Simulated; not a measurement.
The coordinates of a crystal:

```
Zn O
1.0
     0.00000    5.68007    5.29318
    -4.91908   -2.84003    5.29318
     4.91908   -2.84003    5.29318
Zn O
18 18
Direct
  0.00000 0.00000 0.00000
  0.33380 0.00038 0.66630
  0.00050 0.66678 0.33308
  0.00057 0.33348 0.66677
  0.33375 0.66674 0.99944
  0.66698 0.00025 0.33321
  0.66727 0.66682 0.66609
  0.33354 0.33360 0.33351
  0.66683 0.33349 0.99994
  0.94505 0.94470 0.61093
  0.27849 0.94427 0.27721
  0.94448 0.61106 0.94462
  0.94514 0.27752 0.27763
  0.27781 0.61148 0.61122
  0.61151 0.94424 0.94426
  0.61142 0.61082 0.27790
  0.27823 0.27778 0.94445
  0.61162 0.27790 0.61123
  0.12678 0.12625 0.12633
  0.46016 0.12635 0.79310
  0.12681 0.79314 0.45958
  0.12683 0.45976 0.79319
  0.46031 0.79274 0.12629
  0.79329 0.12640 0.45970
  0.79368 0.79304 0.79287
  0.45999 0.45972 0.46000
  0.79341 0.45945 0.12652
  0.07128 0.07092 0.73745
  0.40441 0.07094 0.40396
  0.07130 0.73743 0.07066
  0.07099 0.40428 0.40426
  0.40478 0.73772 0.73737
  0.73784 0.07080 0.07064
  0.73788 0.73768 0.40385
  0.40441 0.40419 0.07100
  0.73790 0.40434 0.73754
```

Summarise the structure in words.

Answer. The solid is ZnO. Within 0.01 Å the space group is P6_3mc (No. 186), primitive hexagonal: wurtzite. Atoms per cell: 36 (18 Zn, 18 O). Each Zn has four O in a tetrahedral arrangement at 2.00 to 2.01 Å. Each O has four Zn in a tetrahedral arrangement at 2.00 to 2.01 Å. The bonds build a three-dimensional framework.

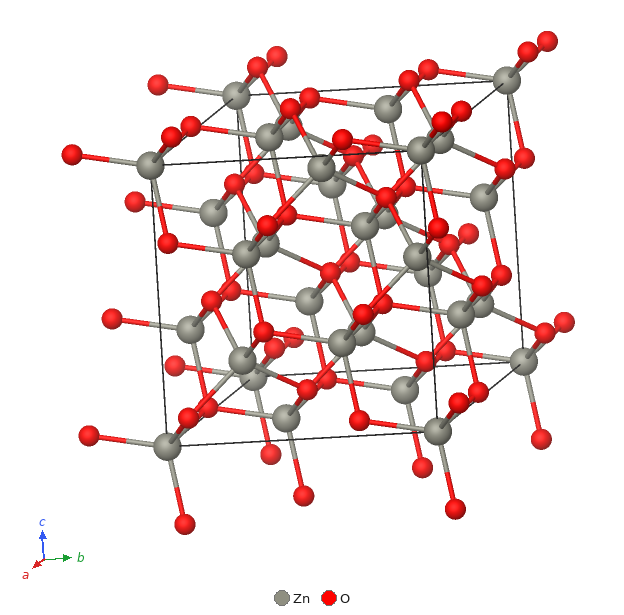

Structure drawing (ball-and-stick), viewed slightly off an axis. One unit cell is framed, with atoms on its boundary repeated. Some neighbours outside the box are added. Colours: zinc grey, oxygen red.

The structure was taken from a structure listed in the Materials Project. The atoms were relaxed in a fixed cell with DFT PBE, scalar-relativistic, plane waves, PAW.

Timing: the PBE relaxation behind this (36 atoms in its input) needed 47 s of wall time on 8 threads of Arm Neoverse V1, with a peak memory of 1.9 GiB. The command was `dft run input.yaml --threads 8 --pin off --max-ram 16384MiB --backend cpu --events-out ev --progress --plain --runs-dir out`. The host was shared, so the time is rough. The program was a development build.
